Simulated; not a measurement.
**TiCo: single-point calculation**

- system: TiCo (Pm-3m, 6 atoms in the cell)
- method: DFT PBE, scalar-relativistic, plane waves, PAW, spin-polarised

The structure derives from a Materials Project entry. It belongs to a series of runs on one base structure; here: the relaxed cell repeated 3 times. Figures and captions count atoms from 1; the log counts them from 0 in places.

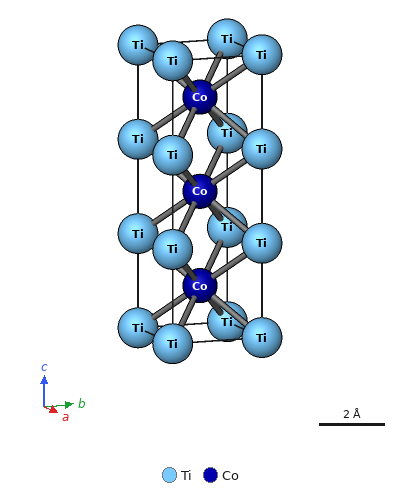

Figure 1. The input geometry (ball-and-stick view of the cell of the calculation, seen slightly off an axis). An atom can appear more than once, as a periodic image.

## Input
```yaml
crystal:
  lattice:
    - [0.0, -2.9855872874, 0.0]
    - [0.0, 0.0, -2.9855872874]
    - [8.9567618622, 0.0, 0.0]
  atoms:
    - { symbol: Ti, position: [1.0, 1.0, 0.3333333333] }
    - { symbol: Ti, position: [1.0, 1.0, 0.6666666667] }
    - { symbol: Ti, position: [1.0, 1.0, 0.0] }
    - { symbol: Co, position: [0.5, 0.5, 0.1666666667], spin: 1.09 }
    - { symbol: Co, position: [0.5, 0.5, 0.5], spin: 1.09 }
    - { symbol: Co, position: [0.5, 0.5, 0.8333333333], spin: 1.09 }
basis:
  ecutwfc: 420
kpoints:
  mp_grid: { grid: [20, 20, 7] }
hamiltonian:
  xc: pbe
scf:
  occupations: { method: gaussian, width: 0.15 }
output:
  forces: true
  stress: true
  eigenvalues: true
  populations: true
  write_density: true
  write_potential: true
  elf: true
  volumetric_format: npy
magnetization:
  spin_polarized: true
```

Hardware: 2 threads of Arm Neoverse V1, 24 GiB of memory available, shared host.

Command:
```bash
dft run input.yaml --threads 2 --pin off --max-ram 5120MiB --backend cpu --events-out ev --progress --plain --runs-dir out
```

## The program's output
```
Engine: dft, aarch64-unknown-linux-gnu
Pseudopotentials: kind: paw
Pseudopotential: Ti, paw, valence charge 12, recommended cutoff 420 eV (normal), Ti.paw
Pseudopotential: Co, paw, valence charge 17, recommended cutoff 420 eV (normal), Co.paw
Functional definition: PBE
  parameter kappa = 0.804
  parameter beta = 0.06672455060314922
  exchange = pbe_x(kappa = kappa, mu = beta*pi^2/3)
  correlation = pbe_c(beta = beta)
Crystal: 6 atoms, lattice volume = 79.838 Å³
Basis set: ecut = 420 eV, 1497 PW (Γ), exchange–correlation on 40×40×120 points (8 copies of the dense FFT grid, shifted against one another)
Bands: 55, of which v1, the nominal top of the filled ones, is band 44 counted from 1 (43 counted from 0)
Symmetry: 48 space group operations
Space group: Pm-3m (ITA 221), of the structure as read, at distance tolerance 4.3e-5 Å
Magnetic group: BNS 221.92 (UNI 1594), of the structure as read, at distance tolerance 4.3e-5 Å
k-points: 264 of 2800
Non-local potential: Ti, projectors of the file, l = 0: 3, l = 1: 2, l = 2: 3, l = 3: 1
Non-local potential: Co, projectors of the file, l = 0: 3, l = 1: 2, l = 2: 3, l = 3: 1
PAW form: soft (Blöchl's): semilocal exchange-correlation on the pseudo side does not see the compensation charge
PAW one-centre angular grid: Ti, 590 points (default); XC on 64 Gauss nodes
PAW one-centre angular grid: Co, 590 points (default); XC on 64 Gauss nodes
Initial density: superposition of atomic densities (chi_scale 0.1, normalization cell)
Starting moments: Σ|m| = 3.27 μB on 3 of 6 sites
Initial wavefunctions: pseudopotential atomic-orbital guess
Functional: x = pbe(κ = 0.804, μ = 0.2195149727645171), c = pbe(β = 0.06672455060314922)
SCF iter   1: F=—  HF=-22878.753761 eV  |F-HF|=—  |Δ(HF+E_count)|=         —  Δρ=5.57e-2 (↑3.97e-2 ↓5.57e-2)  dr2=4.56e0  dr2_m=1.89e-1  M=2.784 μB ∫|m|=3.502 μB  β_m=0.30  ethr=3.10e-3  ⟨swp⟩=3.8  Hψ=82491  notcnv=0
Mixer restart at iter 1: flushing history
preconditioner: auto → Kerker (q_TF=auto, 2.768 Å⁻¹)  [metal: Δε(μ)=0.003 eV  Ē_g=4.123 eV  σ=0.150 eV  W_gap=0.01  n_scr=26 (ndim 8)  ℏωp=26.0 eV  f_vac=0.000  D(μ)=3.64/eV (n_scr^D=28)]
spin=Collinear: Kerker preconditioning applied to the charge; magnetization (m = ρ↑ − ρ↓) channel mixes plain (no charge-response kernel on spin).
SCF iter   2: F=—  HF=-22877.490339 eV  |F-HF|=—  |Δ(HF+E_count)|=    1.26e0  Δρ=3.00e-2 (↑2.51e-2 ↓3.00e-2)  dr2=2.27e0  dr2_m=1.06e-1  M=2.769 μB ∫|m|=3.505 μB  β_m=0.40  ethr=3.10e-3  ⟨swp⟩=2.0  Hψ=46413  notcnv=0  defer=1511
SCF iter   3: F=—  HF=-22878.705624 eV  |F-HF|=—  |Δ(HF+E_count)|=    1.22e0  Δρ=1.80e-2 (↑1.49e-2 ↓1.80e-2)  dr2=9.54e-1  dr2_m=3.58e-2  M=2.718 μB ∫|m|=3.469 μB  β_m=0.67  ethr=2.60e-3  ⟨swp⟩=2.3  Hψ=40735  notcnv=0  defer=1511
SCF iter   4: F=—  HF=-22879.834477 eV  |F-HF|=—  |Δ(HF+E_count)|=    1.13e0  Δρ=1.59e-2 (↑9.97e-3 ↓1.59e-2)  dr2=5.68e-1  dr2_m=7.49e-3  M=2.602 μB ∫|m|=3.310 μB  β_m=0.77  ethr=1.10e-3  ⟨swp⟩=2.5  Hψ=48225  notcnv=0  defer=1397
SCF iter   5: F=—  HF=-22879.885052 eV  |F-HF|=—  |Δ(HF+E_count)|=   5.06e-2  Δρ=5.02e-3 (↑5.02e-3 ↓3.04e-3)  dr2=2.35e-2  dr2_m=9.85e-4  M=2.555 μB ∫|m|=3.217 μB  β_m=0.84  ethr=6.52e-4  ⟨swp⟩=2.1  Hψ=44587  notcnv=0  defer=1321
SCF iter   6: F=—  HF=-22879.899239 eV  |F-HF|=—  |Δ(HF+E_count)|=   1.42e-2  Δρ=3.80e-3 (↑3.55e-3 ↓3.80e-3)  dr2=2.42e-2  dr2_m=2.90e-5  M=2.575 μB ∫|m|=3.239 μB  β_m=0.92  ethr=2.70e-5  ⟨swp⟩=2.5  Hψ=52238  notcnv=0  defer=1178
SCF iter   7: F=—  HF=-22879.898933 eV  |F-HF|=—  |Δ(HF+E_count)|=   3.06e-4  Δρ=2.24e-4 (↑2.24e-4 ↓1.95e-4)  dr2=1.09e-4  dr2_m=9.91e-7  M=2.580 μB ∫|m|=3.247 μB  β_m=0.96  ethr=2.70e-5  ⟨swp⟩=2.0  Hψ=37449  notcnv=0  defer=1191
SCF iter   8: F=—  HF=-22879.898994 eV  |F-HF|=—  |Δ(HF+E_count)|=   6.08e-5  Δρ=1.29e-4 (↑1.29e-4 ↓7.59e-5)  dr2=1.03e-5  dr2_m=4.84e-6  M=2.582 μB ∫|m|=3.249 μB  β_m=0.98  ethr=1.25e-7  ⟨swp⟩=2.0  Hψ=52955  notcnv=0  defer=1197
SCF iter   9: F=—  HF=-22879.898998 eV  |F-HF|=—  |Δ(HF+E_count)|=   4.33e-6  Δρ=1.94e-4 (↑5.72e-5 ↓1.94e-4)  dr2=3.71e-5  dr2_m=3.58e-6  M=2.582 μB ∫|m|=3.251 μB  β_m=0.98  ethr=1.18e-8  ⟨swp⟩=2.0  Hψ=39939  notcnv=0  defer=1195
SCF iter  10: F=—  HF=-22879.899000 eV  |F-HF|=—  |Δ(HF+E_count)|=   1.84e-6  Δρ=6.09e-5 (↑2.89e-5 ↓6.09e-5)  dr2=5.37e-6  dr2_m=2.20e-7  M=2.583 μB ∫|m|=3.254 μB  β_m=0.91  ethr=1.18e-8  ⟨swp⟩=2.1  Hψ=42524  notcnv=0  defer=1196
SCF iter  11: F=—  HF=-22879.899000 eV  |F-HF|=—  |Δ(HF+E_count)|=   2.16e-7  Δρ=1.79e-5 (↑1.32e-5 ↓1.79e-5)  dr2=6.41e-7  dr2_m=7.56e-9  M=2.583 μB ∫|m|=3.254 μB  β_m=0.80  ethr=6.17e-9  ⟨swp⟩=2.0  Hψ=31318  notcnv=0  defer=1196
SCF iter  12: F=—  HF=-22879.899000 eV  |F-HF|=—  |Δ(HF+E_count)|=   3.40e-8  Δρ=2.14e-6 (↑2.14e-6 ↓9.66e-7)  dr2=2.43e-9  dr2_m=9.88e-10  M=2.583 μB ∫|m|=3.254 μB  β_m=0.90  ethr=7.36e-10  ⟨swp⟩=2.0  Hψ=34237  notcnv=0  defer=1196
SCF iter  13: F=-22879.899000 eV  HF=-22879.899000 eV  |F-HF|=2.70e-9  |Δ(HF+E_count)|=   1.04e-9  Δρ=1.26e-6 (↑7.36e-7 ↓1.26e-6)  dr2=3.07e-9  dr2_m=8.25e-11  M=2.583 μB ∫|m|=3.254 μB  ethr=2.80e-12  ⟨swp⟩=9.4  Hψ=157819  notcnv=0
SCF 1 converged in 13 iterations: F = -22879.899000 eV  dr2 = 3.07e-9
  greatest PAW one-centre occupation: 1.000 electrons in one spin orbital (limit 2), on the Co atom at site 5 (counted from 0), in its partial waves of l = 1
```

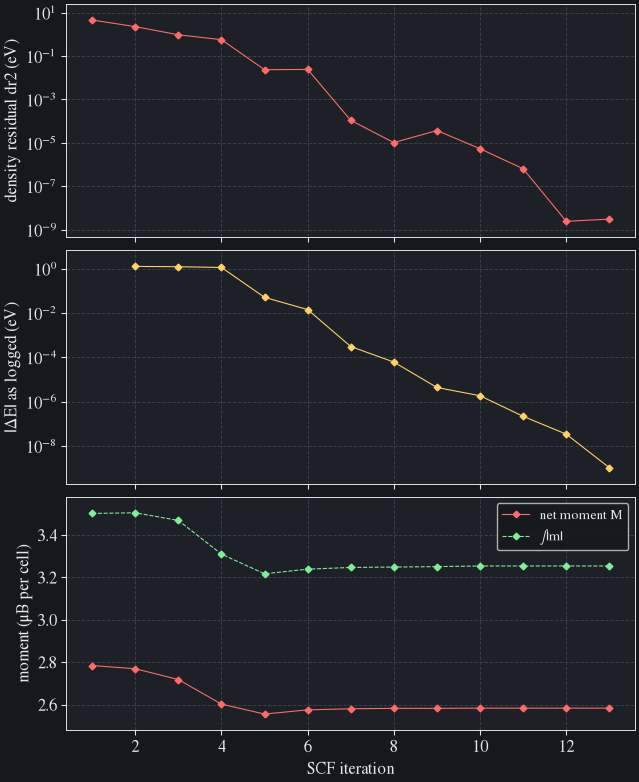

Figure 2. Convergence of the self-consistent field: density residual dr2, size of the energy change and magnetic moment against the SCF iteration. The residual comes down, with one marked jump up, by a factor of about 4, at step 9. The net moment goes from 2.8 to 2.6 μB per cell.

```
SCF converged after 13 iterations
Magnetization: 2.5828 μB (44.7914 up, 42.2086 down)
Absolute magnetization: 3.2677 μB (∫|ρ↑−ρ↓|, with the PAW one-centre terms)
Spin contamination: 0.2285 ħ² per cell (⟨S²⟩ above its minimum at these occupations)
Per-site moments (μB) at R_I (Å): [(-0.03432807642695484, 1.0665577048930124), (-0.03432807642695467, 1.0665577048930122), (-0.03432807642695487, 1.0665577048930124), (0.9664845307123574, 1.0665577048930124), (0.9664845307123578, 1.0665577048930122), (0.9664845307123578, 1.0665577048930122)]
Free energy (F): -22879.899000 eV
Harris-Foulkes:  -22879.899000 eV  (|F-HF|=2.70e-9)
Internal energy: -22879.840912 eV  (E = F + TS)
E sigma→0 (E₀):  -22879.869956 eV
Entropy (-TS):   -0.058088 eV (-9.681 meV/atom)
Fermi energy:    16.660047 eV
--- Per-component energies (eV) ---
  E_band       = -1214.154795
  E_kinetic    = 2187.633402
  E_local      = -11646.548016  (includes V_loc(G=0)·N_el)
  E_nonlocal   = 1379.511350
  E_hartree    = 4915.957778
  E_xc         = -773.064975
  E_vxc        = -986.224530  (∫ρ·V_xc dr)
  E_paw        = -7688.208739  (= ΣΔE_a)
  E_vpaw       = -1980.437510  (= ΣTr[D̂ρ^β])
  E_aug_tail   = 0.000524  (compensation charges beyond the density's cutoff)
  E_ewald      = -11255.122237
  E_smearing   = -0.058088  (= −TS)
  E_closure    = -0.000000  (closes the sum)
  Σ components = -22879.899000   (vs F -22879.899000, Δ=0.00e0)
--- Forces (eV/Å), atoms counted from 1 ---
  atom   1  Ti     0.00000000     0.00000000     0.00000000
  atom   2  Ti     0.00000000    -0.00000000    -0.00000000
  atom   3  Ti     0.00000000     0.00000000    -0.00000000
  atom   4  Co    -0.00000000     0.00000000     0.00000000
  atom   5  Co     0.00000000    -0.00000000    -0.00000000
  atom   6  Co    -0.00000000     0.00000000     0.00000000
  max |Σ_I F_I| component: 1.01e-28 eV/Å
--- Stress (GPa, compression-positive) ---
       -0.070621      -0.000000       0.000000
       -0.000000      -0.097159       0.000000
       -0.000000       0.000000      -0.097159
  P = ⅓ Tr σ = -0.0883 GPa (-0.883 kbar)
--- Band table (eV; the first three rows and the last of 528) ---
  k-point 0 ↑: bands = ["-79.0849", "-79.0839", "-79.0839", "-42.3715", "-42.3715", "-42.3472", "-42.3472", "-42.3470", "-42.3456", "-42.3456", "-42.3456", "-42.3456", "-40.4289", "-40.3967", "-40.3967", "-16.7653", "-16.7653", "-16.5378", "-16.5377", "-16.5377", "-16.5214", "-16.5214", "-16.5214", "-16.5214", "8.9426", "10.9286", "10.9286", "12.4576", "12.4577", "13.0611", "13.0611", "13.1861", "13.1861", "14.6844", "14.6844", "14.6844", "14.6844", "14.7792", "14.7794", "14.7794", "15.0399", "15.0399", "16.3526", "16.3526", "16.8582", "16.8582", "17.1495", "17.1495", "17.7393", "17.7393", "17.7393", "17.7393", "19.0294", "19.0294", "19.3503"]
  k-point 1 ↑: bands = ["-79.0849", "-79.0841", "-79.0837", "-42.3752", "-42.3670", "-42.3477", "-42.3471", "-42.3471", "-42.3459", "-42.3459", "-42.3454", "-42.3454", "-40.4280", "-40.4027", "-40.3917", "-16.8000", "-16.7237", "-16.5446", "-16.5372", "-16.5372", "-16.5244", "-16.5244", "-16.5189", "-16.5189", "8.9877", "10.4501", "11.4266", "12.4753", "12.4778", "12.9751", "13.0242", "13.0947", "13.3384", "14.6749", "14.6749", "14.6979", "14.6979", "14.7759", "14.7759", "14.7864", "14.9886", "15.0843", "16.1878", "16.5287", "16.5569", "17.0743", "17.1300", "17.1577", "17.5433", "17.5433", "17.9849", "17.9849", "18.9756", "19.0919", "19.2869"]
  k-point 2 ↑: bands = ["-79.0848", "-79.0843", "-79.0836", "-42.3779", "-42.3621", "-42.3499", "-42.3470", "-42.3470", "-42.3462", "-42.3462", "-42.3452", "-42.3452", "-40.4252", "-40.4090", "-40.3882", "-16.8249", "-16.6790", "-16.5645", "-16.5358", "-16.5358", "-16.5277", "-16.5277", "-16.5171", "-16.5171", "9.1221", "10.0161", "11.9015", "12.5279", "12.5361", "12.8612", "12.8680", "13.0507", "13.4606", "14.6692", "14.6692", "14.7146", "14.7146", "14.7659", "14.7659", "14.8075", "14.9353", "15.1171", "16.0563", "16.2516", "16.6994", "17.0723", "17.1796", "17.1854", "17.4067", "17.4067", "18.2664", "18.2664", "18.9360", "19.1112", "19.1112"]
  k-point 263 ↓: bands = ["-77.9406", "-77.9404", "-77.9395", "-41.2533", "-41.2533", "-41.2529", "-41.2529", "-41.2510", "-41.2510", "-41.2505", "-41.2346", "-41.2316", "-40.3827", "-40.3789", "-40.3587", "-16.8096", "-16.8096", "-16.8061", "-16.8061", "-16.7878", "-16.7878", "-16.7863", "-16.5990", "-16.5628", "12.7083", "12.9334", "13.2303", "13.4159", "14.2912", "14.2912", "14.3187", "14.3187", "14.3290", "14.3290", "14.3312", "14.5279", "14.5657", "14.5657", "16.0480", "16.0480", "16.4192", "16.4192", "16.7013", "16.7056", "16.7281", "16.7352", "16.9866", "16.9879", "18.1560", "18.3285", "19.7462", "19.7558", "19.7885", "19.8068", "20.3976"]
--- Löwdin populations: 6 sites ---
  site symbol       q [e]    m [muB]
     0     Ti     11.8296    -0.0492
     1     Ti     11.8296    -0.0492
     2     Ti     11.8296    -0.0492
     3     Co     16.8099     0.9523
     4     Co     16.8099     0.9523
     5     Co     16.8099     0.9523
  spilling = 0.012430 (of n_electrons = 87.000000)
```

## File populations.tsv
```
# site	symbol	l	j	q_up	q_dn
# orbitals = lowdin
# n_electrons = 87.000000
# spilling = 0.012430
0	Ti	0_3S	-	0.965323	0.964962
0	Ti	0_4S	-	0.468901	0.473525
0	Ti	1_3P	-	2.996349	2.996590
0	Ti	2_3D	-	1.459643	1.504354
1	Ti	0_3S	-	0.965323	0.964962
1	Ti	0_4S	-	0.468901	0.473525
1	Ti	1_3P	-	2.996349	2.996590
1	Ti	2_3D	-	1.459643	1.504354
2	Ti	0_3S	-	0.965323	0.964962
2	Ti	0_4S	-	0.468901	0.473525
2	Ti	1_3P	-	2.996349	2.996590
2	Ti	2_3D	-	1.459643	1.504354
3	Co	0_3S	-	0.990013	0.990258
3	Co	0_4S	-	0.473788	0.447302
3	Co	1_3P	-	2.996924	2.996796
3	Co	2_3D	-	4.420346	3.494446
4	Co	0_3S	-	0.990013	0.990258
4	Co	0_4S	-	0.473788	0.447302
4	Co	1_3P	-	2.996924	2.996796
4	Co	2_3D	-	4.420346	3.494446
5	Co	0_3S	-	0.990013	0.990258
5	Co	0_4S	-	0.473788	0.447302
5	Co	1_3P	-	2.996924	2.996796
5	Co	2_3D	-	4.420346	3.494446
```

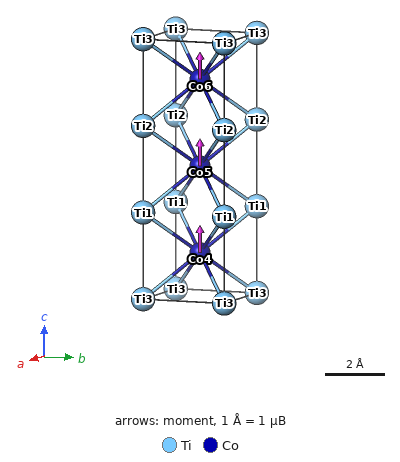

Figure 3. Magnetic moments of the sites as pink arrows (ball-and-stick view of the cell of the calculation, seen slightly off an axis; atoms are numbered from 1 in the order of the input); small moments hardly show. The run is collinear, so the axis drawn is arbitrary. Site moments: all 3 Co atoms (0.97 μB). They are counted near the atoms and needn't add up to the moment of the cell.

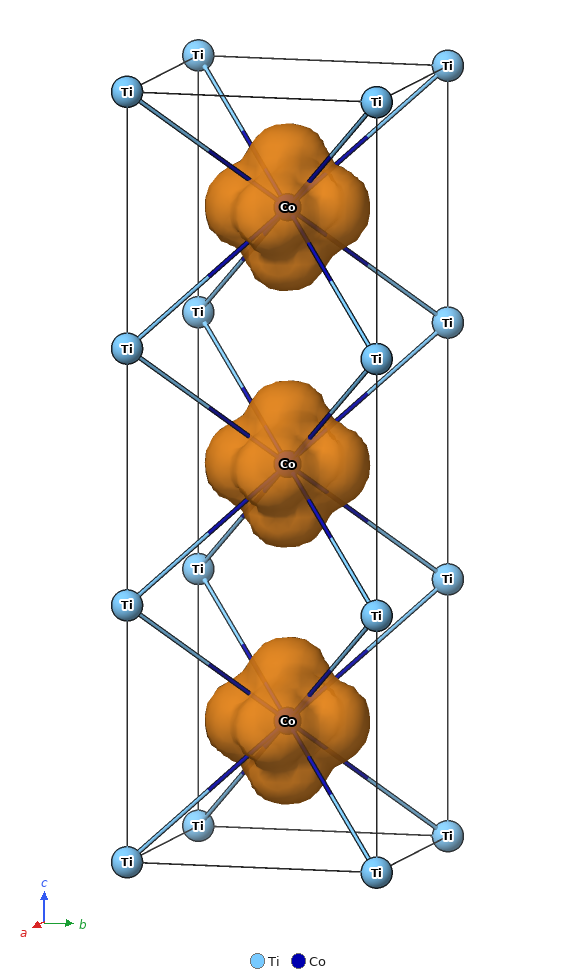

Figure 4. Isosurface of the spin density at +0.06 e/Å³ (orange), seen slightly off an axis. Sticks mark near contacts. The outline is the calculation cell. The cell of the calculation (6 atoms) carries 2.6 μB net. The plotted fields are those of the smooth pseudo-waves, so they aren't physical inside the PAW spheres.

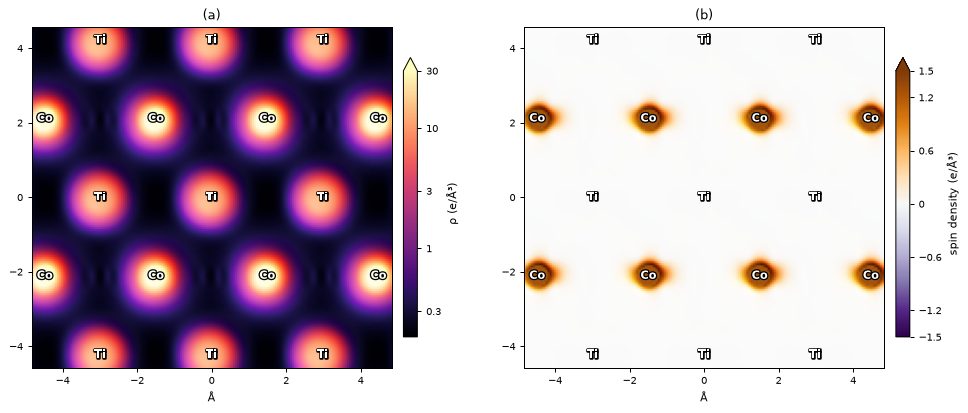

Figure 5. (a) valence electron density; (b) spin density on the (110) plane of the calculation cell. The section cuts through Ti and Co sites. Ti–Co (2.59 Å): ρ is about 0.29 e/Å³ halfway. Away from the nuclei the density in this plane falls to 0.18 e/Å³ at its lowest. The cell of the calculation (6 atoms) carries 2.6 μB net.

## Key numbers

```csv
quantity,value
outcome,converged
space group (tolerance 0.01 Å),Pm-3m (221)
electrons treated,87
free energy,−22879.8990 eV
Fermi energy,16.660 eV
gap on the k-point mesh,none (metallic)
net moment of the cell,2.58 μB
integrated absolute moment,3.27 μB
pressure,−0.09 GPa
largest force (length of the vector),under 0.001 eV/Å
wall time,2.4 min (CPU time 4.8 min)
peak memory,1.6 GiB
```
